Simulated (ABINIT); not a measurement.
# Optical-spectrum calculation of ZrPbO$_{3}$ (part 2 of 2)

The same run, continued: ZrPbO$_{3}$ (Pm-3m, 5 atoms in the cell); Kohn-Sham DFT of a periodic cell, LDA, PseudoDojo NC SR LDA v0.4.1 standard, no spin polarisation (ABINIT 10.8.3); cutoff 952.4 eV, 8×8×8 k-mesh, fixed occupations. The structure derives from a Materials Project entry.

Geometry of the input (Å; fractional positions):
```
4.2089  0.0000  0.0000
0.0000  4.2089  0.0000
0.0000  0.0000  4.2089
Pb 0.5000  0.5000  0.5000
Zr 0.0000  0.0000  0.0000
O  0.0000  0.5000  0.0000
O  0.0000  0.0000  0.5000
O  0.5000  0.0000  0.0000
```

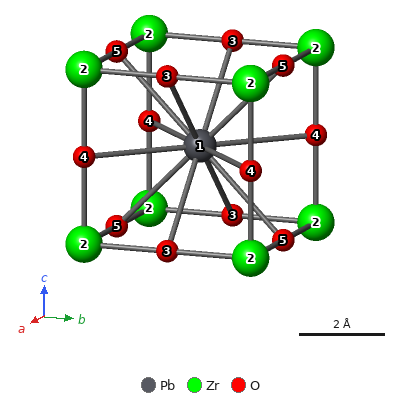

The structure (ball-and-stick view of the cell of the calculation, seen slightly off an axis; atoms are numbered from 1 in the order of the input). An atom can appear more than once, as a periodic image.

The program's output, continued
```
--- !ResultsGS
iteration_state: {dtset: 1, }
comment   : Summary of ground state results
lattice_vectors:
- [  7.9537307,   0.0000000,   0.0000000, ]
- [  0.0000000,   7.9537307,   0.0000000, ]
- [  0.0000000,   0.0000000,   7.9537307, ]
lattice_lengths: [   7.95373,    7.95373,    7.95373, ]
lattice_angles: [ 90.000,  90.000,  90.000, ] # degrees, (23, 13, 12)
lattice_volume:   5.0316757E+02
convergence: {deltae:  7.987E-12, res2:  3.886E-13, residm:  3.006E-17, diffor: null, }
etotal    :  -1.70675767E+02
entropy   :   0.00000000E+00
fermie    :   1.63026393E-01
cartesian_stress_tensor: # hartree/bohr^3
- [  4.21251612E-04,   0.00000000E+00,   0.00000000E+00, ]
- [  0.00000000E+00,   4.21251612E-04,   0.00000000E+00, ]
- [  0.00000000E+00,   0.00000000E+00,   4.21251612E-04, ]
pressure_GPa:  -1.2394E+01
xred      :
- [  5.0000E-01,   5.0000E-01,   5.0000E-01, Pb]
- [  0.0000E+00,   0.0000E+00,   0.0000E+00, Zr]
- [  0.0000E+00,   5.0000E-01,   0.0000E+00,  O]
- [  0.0000E+00,   0.0000E+00,   5.0000E-01,  O]
- [  5.0000E-01,   0.0000E+00,   0.0000E+00,  O]
cartesian_forces: # hartree/bohr
- [ -0.00000000E+00,  -0.00000000E+00,  -0.00000000E+00, ]
- [ -0.00000000E+00,  -0.00000000E+00,  -0.00000000E+00, ]
- [ -0.00000000E+00,  -0.00000000E+00,  -0.00000000E+00, ]
- [ -0.00000000E+00,  -0.00000000E+00,  -0.00000000E+00, ]
- [ -0.00000000E+00,  -0.00000000E+00,  -0.00000000E+00, ]
force_length_stats: {min:   0.00000000E+00, max:   0.00000000E+00, mean:   0.00000000E+00, }
...

 Integrated electronic density in atomic spheres:
 ------------------------------------------------
 Atom  Sphere_radius  Integrated_density
    1        2.00000          9.99425821
    2        2.00000          8.27024653
    3        2.00000          6.14383403
    4        2.00000          6.14383403
    5        2.00000          6.14383403
================================================================================

 ----iterations are completed or convergence reached----

 Mean square residual over all n,k,spin=   60.187E-20; max=  30.062E-18
 reduced coordinates (array xred) for    5 atoms
       0.500000000000      0.500000000000      0.500000000000
       0.000000000000      0.000000000000      0.000000000000
       0.000000000000      0.500000000000      0.000000000000
       0.000000000000      0.000000000000      0.500000000000
       0.500000000000      0.000000000000      0.000000000000
 rms dE/dt=  0.0000E+00; max dE/dt=  0.0000E+00; dE/dt below (all hartree)
    1       0.000000000000      0.000000000000      0.000000000000
    2       0.000000000000      0.000000000000      0.000000000000
    3       0.000000000000      0.000000000000      0.000000000000
    4       0.000000000000      0.000000000000      0.000000000000
    5       0.000000000000      0.000000000000      0.000000000000

 cartesian coordinates (angstrom) at end:
    1      2.10446650000000     2.10446650000000     2.10446650000000
    2      0.00000000000000     0.00000000000000     0.00000000000000
    3      0.00000000000000     2.10446650000000     0.00000000000000
    4      0.00000000000000     0.00000000000000     2.10446650000000
    5      2.10446650000000     0.00000000000000     0.00000000000000

 cartesian forces (hartree/bohr) at end:
    1     -0.00000000000000    -0.00000000000000    -0.00000000000000
    2     -0.00000000000000    -0.00000000000000    -0.00000000000000
    3     -0.00000000000000    -0.00000000000000    -0.00000000000000
    4     -0.00000000000000    -0.00000000000000    -0.00000000000000
    5     -0.00000000000000    -0.00000000000000    -0.00000000000000
 frms,max,avg= 0.0000000E+00 0.0000000E+00   0.000E+00  0.000E+00  0.000E+00 h/b

 cartesian forces (eV/Angstrom) at end:
    1     -0.00000000000000    -0.00000000000000    -0.00000000000000
    2     -0.00000000000000    -0.00000000000000    -0.00000000000000
    3     -0.00000000000000    -0.00000000000000    -0.00000000000000
    4     -0.00000000000000    -0.00000000000000    -0.00000000000000
    5     -0.00000000000000    -0.00000000000000    -0.00000000000000
 frms,max,avg= 0.0000000E+00 0.0000000E+00   0.000E+00  0.000E+00  0.000E+00 e/A
 length scales=  1.889726125908  1.889726125908  1.889726125908 bohr
              =  1.000000000000  1.000000000000  1.000000000000 angstroms
 Fermi (or HOMO) energy (hartree) =   0.16303   Average Vxc (hartree)=  -0.42293
 Eigenvalues (hartree) for nkpt=  20  k points:
 kpt#   1, nband= 22, wtk=  0.01563, kpt=  0.0625  0.0625  0.0625 (reduced coord)
  -1.56079   -0.75999   -0.75997   -0.75997   -0.43306   -0.42278   -0.42278   -0.41044
  -0.41044   -0.41040   -0.39988   -0.39988   -0.07348    0.07409    0.07409    0.07821
   0.12622    0.12622    0.13144    0.14305    0.14305    0.14467
 prteigrs : prtvol=0 or 1, do not print more k-points.

--- !EnergyTerms
iteration_state     : {dtset: 1, }
comment             : Components of total free energy in Hartree
kinetic             :  8.16990399203627E+01
hartree             :  3.08492362898223E+01
xc                  : -4.20220687153392E+01
Ewald energy        : -1.25816305748616E+02
psp_core            :  7.15686863277757E+00
local_psp           : -1.05603569734315E+02
non_local_psp       : -1.69389672818567E+01
total_energy        : -1.70675766637164E+02
total_energy_eV     : -4.64432420879279E+03
band_energy         : -1.26681629795190E+01
...

 Cartesian components of stress tensor (hartree/bohr^3)
  sigma(1 1)=  4.21251612E-04  sigma(3 2)=  0.00000000E+00
  sigma(2 2)=  4.21251612E-04  sigma(3 1)=  0.00000000E+00
  sigma(3 3)=  4.21251612E-04  sigma(2 1)=  0.00000000E+00

-Cartesian components of stress tensor (GPa)         [Pressure= -1.2394E+01 GPa]
- sigma(1 1)=  1.23936503E+01  sigma(3 2)=  0.00000000E+00
- sigma(2 2)=  1.23936503E+01  sigma(3 1)=  0.00000000E+00
- sigma(3 3)=  1.23936503E+01  sigma(2 1)=  0.00000000E+00

================================================================================
== DATASET  2 ==================================================================

--- !DatasetInfo
iteration_state: {dtset: 2, }
dimensions: {natom: 5, nkpt: 20, mband: 34, nsppol: 1, nspinor: 1, nspden: 1, mpw: 4988, }
cutoff_energies: {ecut:  35.0, pawecutdg:  -1.0, }
electrons: {nelect:   4.40000000E+01, charge:   0.00000000E+00, occopt:   1.00000000E+00, tsmear:   1.00000000E-02, }
meta: {optdriver: 0, ionmov: 0, optcell: 0, iscf: -2, paral_kgb: 0, }
...

 mkfilename : getden/=0, take file _DEN from output of DATASET   1.

 Exchange-correlation functional for the present dataset will be:
  LDA: Perdew-Wang 92 LSD fit to Ceperley-Alder data - ixc=7
  J.P.Perdew and Y.Wang, PRB 45, 13244 (1992)

 Real(R)+Recip(G) space primitive vectors, cartesian coordinates (Bohr,Bohr^-1):
 R(1)=  7.9537307  0.0000000  0.0000000  G(1)=  0.1257272  0.0000000  0.0000000
 R(2)=  0.0000000  7.9537307  0.0000000  G(2)=  0.0000000  0.1257272  0.0000000
 R(3)=  0.0000000  0.0000000  7.9537307  G(3)=  0.0000000  0.0000000  0.1257272
 Unit cell volume ucvol=  5.0316757E+02 bohr^3
 Angles (23,13,12)=  9.00000000E+01  9.00000000E+01  9.00000000E+01 degrees

 getcut: wavevector=  0.0000  0.0000  0.0000  ngfft=  45  45  45
         ecut(hartree)=     35.000   => boxcut(ratio)=   2.07722
--------------------------------------------------------------------------------

================================================================================
 Non-SCF case, kpt    1 (  0.06250  0.06250  0.06250), residuals and eigenvalues=
  5.98E-13  7.31E-13  6.05E-13  6.99E-13  4.18E-13  3.55E-13  6.40E-13  4.25E-13
  6.71E-13  4.08E-13  9.14E-13  2.46E-13  2.71E-13  5.11E-13  4.60E-13  3.15E-13
  3.94E-13  2.28E-13  7.53E-13  4.62E-13  2.68E-13  7.44E-13  6.99E-13  8.74E-13
  7.49E-13  7.31E-13  8.07E-13  9.52E-13  7.93E-13  8.94E-13  8.63E-13  5.88E-13
  1.41E-12  1.13E-04
 -1.5608E+00 -7.5999E-01 -7.5997E-01 -7.5997E-01 -4.3306E-01 -4.2278E-01
 -4.2278E-01 -4.1044E-01 -4.1044E-01 -4.1040E-01 -3.9988E-01 -3.9988E-01
 -7.3481E-02  7.4086E-02  7.4086E-02  7.8205E-02  1.2622E-01  1.2622E-01
  1.3144E-01  1.4305E-01  1.4305E-01  1.4467E-01  2.9941E-01  3.0072E-01
  3.0072E-01  3.7236E-01  3.7958E-01  3.7958E-01  4.3816E-01  4.3816E-01
  5.1699E-01  5.1699E-01  5.6743E-01  7.1733E-01
 prteigrs : prtvol=0 or 1, do not print more k-points.

--- !ResultsGS
iteration_state: {dtset: 2, }
comment   : Summary of ground state results
lattice_vectors:
- [  7.9537307,   0.0000000,   0.0000000, ]
- [  0.0000000,   7.9537307,   0.0000000, ]
- [  0.0000000,   0.0000000,   7.9537307, ]
lattice_lengths: [   7.95373,    7.95373,    7.95373, ]
lattice_angles: [ 90.000,  90.000,  90.000, ] # degrees, (23, 13, 12)
lattice_volume:   5.0316757E+02
convergence: {deltae:  0.000E+00, res2:  0.000E+00, residm:  9.969E-13, diffor:  0.000E+00, }
etotal    :  -1.70675767E+02
entropy   :   0.00000000E+00
fermie    :   1.63026393E-01
cartesian_stress_tensor: null
pressure_GPa: null
xred      :
- [  5.0000E-01,   5.0000E-01,   5.0000E-01, Pb]
- [  0.0000E+00,   0.0000E+00,   0.0000E+00, Zr]
- [  0.0000E+00,   5.0000E-01,   0.0000E+00,  O]
- [  0.0000E+00,   0.0000E+00,   5.0000E-01,  O]
- [  5.0000E-01,   0.0000E+00,   0.0000E+00,  O]
cartesian_forces: null
force_length_stats: {min: null, max: null, mean: null, }
...

 Integrated electronic density in atomic spheres:
 ------------------------------------------------
 Atom  Sphere_radius  Integrated_density
    1        2.00000          9.99425821
    2        2.00000          8.27024653
    3        2.00000          6.14383403
    4        2.00000          6.14383403
    5        2.00000          6.14383403
================================================================================

 ----iterations are completed or convergence reached----

 Mean square residual over all n,k,spin=   52.891E-14; max=  99.692E-14
 reduced coordinates (array xred) for    5 atoms
       0.500000000000      0.500000000000      0.500000000000
       0.000000000000      0.000000000000      0.000000000000
       0.000000000000      0.500000000000      0.000000000000
       0.000000000000      0.000000000000      0.500000000000
       0.500000000000      0.000000000000      0.000000000000

 cartesian coordinates (angstrom) at end:
    1      2.10446650000000     2.10446650000000     2.10446650000000
    2      0.00000000000000     0.00000000000000     0.00000000000000
    3      0.00000000000000     2.10446650000000     0.00000000000000
    4      0.00000000000000     0.00000000000000     2.10446650000000
    5      2.10446650000000     0.00000000000000     0.00000000000000
 length scales=  1.889726125908  1.889726125908  1.889726125908 bohr
              =  1.000000000000  1.000000000000  1.000000000000 angstroms
 Eigenvalues (hartree) for nkpt=  20  k points:
 kpt#   1, nband= 34, wtk=  0.01563, kpt=  0.0625  0.0625  0.0625 (reduced coord)
  -1.56079   -0.75999   -0.75997   -0.75997   -0.43306   -0.42278   -0.42278   -0.41044
  -0.41044   -0.41040   -0.39988   -0.39988   -0.07348    0.07409    0.07409    0.07821
   0.12622    0.12622    0.13144    0.14305    0.14305    0.14467    0.29941    0.30072
   0.30072    0.37236    0.37958    0.37958    0.43816    0.43816    0.51699    0.51699
   0.56743    0.71733
 prteigrs : prtvol=0 or 1, do not print more k-points.

================================================================================
== DATASET  3 ==================================================================

--- !DatasetInfo
iteration_state: {dtset: 3, }
dimensions: {natom: 5, nkpt: 20, mband: 30, nsppol: 1, nspinor: 1, nspden: 1, mpw: 4988, }
cutoff_energies: {ecut:  35.0, pawecutdg:  -1.0, }
electrons: {nelect:   4.40000000E+01, charge:   0.00000000E+00, occopt:   1.00000000E+00, tsmear:   1.00000000E-02, }
meta: {optdriver: 8, wfk_task: 7, }
...

 mkfilename : getwfk/=0, take file _WFK from output of DATASET   2.

 Exchange-correlation functional for the present dataset will be:
  LDA: Perdew-Wang 92 LSD fit to Ceperley-Alder data - ixc=7
  J.P.Perdew and Y.Wang, PRB 45, 13244 (1992)

--------------------------------------------------------------------------------

 Computation of velocity matrix elements (DDK)

 Parameters extracted from the Abinit header:
    ecut:     35.0
    nkpt:    512
    mband:   34
    nsppol:  1
    nspinor: 1
    useylm:  0
    inclvkb: 2
    bmin: 1, bmax: 34
    Computing diagonal and off-diagonal matrix elements
    Between band index bmin: 1, bmax: 34

== END DATASET(S) ==============================================================
================================================================================

 -outvars: echo values of variables after computation  --------
            acell      1.8897261259E+00  1.8897261259E+00  1.8897261259E+00 Bohr
           etotal1    -1.7067576664E+02
           etotal3     0.0000000000E+00
            fcart1    -0.0000000000E+00 -0.0000000000E+00 -0.0000000000E+00
                      -0.0000000000E+00 -0.0000000000E+00 -0.0000000000E+00
                      -0.0000000000E+00 -0.0000000000E+00 -0.0000000000E+00
                      -0.0000000000E+00 -0.0000000000E+00 -0.0000000000E+00
                      -0.0000000000E+00 -0.0000000000E+00 -0.0000000000E+00
            fcart3     0.0000000000E+00  0.0000000000E+00  0.0000000000E+00
                       0.0000000000E+00  0.0000000000E+00  0.0000000000E+00
                       0.0000000000E+00  0.0000000000E+00  0.0000000000E+00
                       0.0000000000E+00  0.0000000000E+00  0.0000000000E+00
                       0.0000000000E+00  0.0000000000E+00  0.0000000000E+00
            rprim      4.2089330000E+00  0.0000000000E+00  0.0000000000E+00
                       0.0000000000E+00  4.2089330000E+00  0.0000000000E+00
                       0.0000000000E+00  0.0000000000E+00  4.2089330000E+00
           strten1     4.2125161250E-04  4.2125161250E-04  4.2125161250E-04
                       0.0000000000E+00  0.0000000000E+00  0.0000000000E+00
           strten3     0.0000000000E+00  0.0000000000E+00  0.0000000000E+00
                       0.0000000000E+00  0.0000000000E+00  0.0000000000E+00
           xangst      2.1044665000E+00  2.1044665000E+00  2.1044665000E+00
                       0.0000000000E+00  0.0000000000E+00  0.0000000000E+00
                       0.0000000000E+00  2.1044665000E+00  0.0000000000E+00
                       0.0000000000E+00  0.0000000000E+00  2.1044665000E+00
                       2.1044665000E+00  0.0000000000E+00  0.0000000000E+00
             xred      5.0000000000E-01  5.0000000000E-01  5.0000000000E-01
                       0.0000000000E+00  0.0000000000E+00  0.0000000000E+00
                       0.0000000000E+00  5.0000000000E-01  0.0000000000E+00
                       0.0000000000E+00  0.0000000000E+00  5.0000000000E-01
                       5.0000000000E-01  0.0000000000E+00  0.0000000000E+00
 Calculation completed.
```

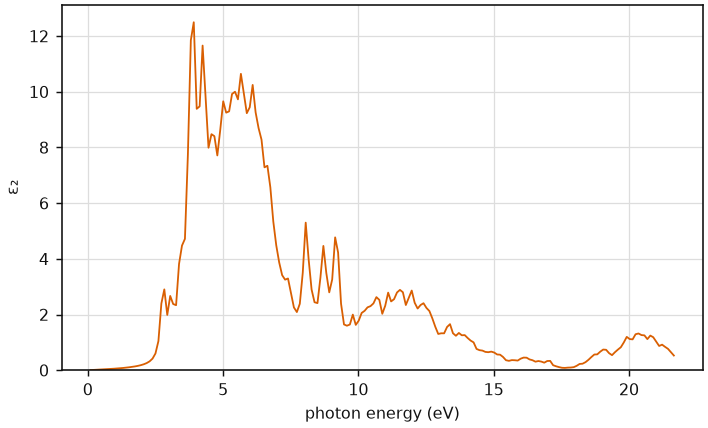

Imaginary part of the dielectric function (first component that the program prints). The highest peak, 12.5, lies at 3.92 eV.

Summary

- outcome: converged
- space group (tolerance 0.01 Å): Pm-3m (221)
- electrons treated: 44
- free energy: −4644.3242 eV
- Fermi energy: 4.436 eV
- pressure: −12.39 GPa
- largest force (length of the vector): under 0.001 eV/Å

Points of doubt noted for this run: cutoff too low for stress. Spin–orbit coupling is left out, which matters for Pb. The cell is under a tension of 12.4 GPa at this level, so it is not at its volume of zero pressure.

Hardware used: one thread of Intel Xeon Platinum 8488C (Sapphire Rapids). The host was shared with other jobs.
